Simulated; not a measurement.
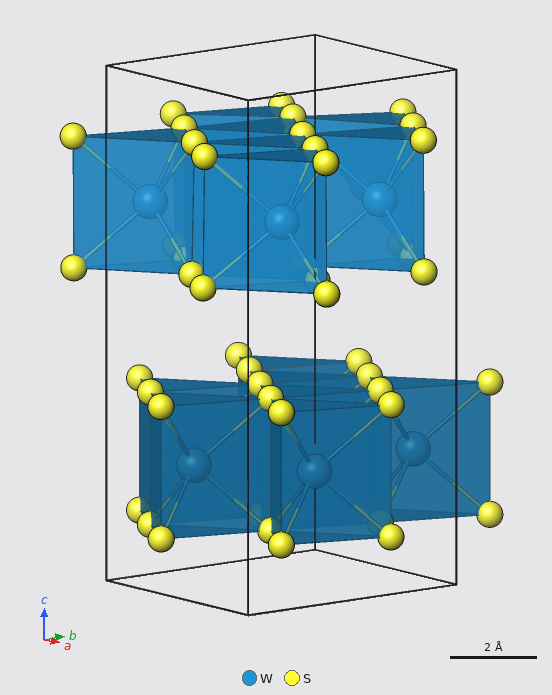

Polyhedral representation of a periodic structure, projected slightly off an axis. Lines trace the edges of the simulation cell. A few atoms beyond the faces are included.

The cell measures a = 8.27 Å, b = 8.27 Å, c = 12.16 Å, α = 90.00°, β = 90.00°, γ = 120.00°.

Bonding distances used: S–W up to 3.01 Å (cut-off distances).

The composition is W14S27.

**What surrounds each S atom?**

Three W in a trigonal pyramidal arrangement at about 2.4 Å.

**How do the bonded atoms link up through the crystal?**

The contacts within bonding distance build WS2 and W7S13 layers parallel to (001).

It derives from a structure listed in the Materials Project, repeated into a supercell with a point defect put in. The atoms were relaxed in a fixed cell with the program, DFT LDA, scalar-relativistic, plane waves, PAW.

The LDA relaxation behind this (41 atoms in its input) took 5.2 min of wall time on 4 threads of AMD EPYC (Zen 3), with a peak memory of 3.5 GiB. The host was shared, so the time is rough. The program was a development build.
